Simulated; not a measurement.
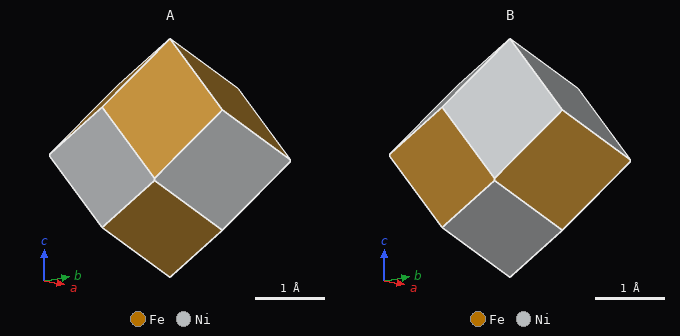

Computed Voronoi cells of the 2 sites of this structure, drawn to one scale and in one orientation; each face has the colour of the neighbour behind it.

FeNi, space group P4/mmm (No. 123), a = 2.487 Å, b = 2.487 Å, c = 3.549 Å, α = 90.00°, β = 90.00°, γ = 90.00°

```json
{"site": "Fe", "Wyckoff": "1a", "x": "0.0000", "y": "0.0000", "z": "0.0000"}
{"site": "Ni", "Wyckoff": "1d", "x": "0.5000", "y": "0.5000", "z": "0.5000"}
```

Origin: the end point of a relaxation at fixed volume with DFT PBE, scalar-relativistic, plane waves, PAW.

Which cell belongs to which site?

A is Ni (12 faces above 1 % of the solid angle, 11.0 Å³, mostly facing Fe); B is Fe (12 faces above 1 % of the solid angle, 11.0 Å³, mostly facing Ni).

Time and hardware: the PBE fixed-volume relaxation behind this (2 atoms in its input) needed 99 s (wall time) on one thread of Arm Neoverse V1. The host was shared, and the program was a development build.
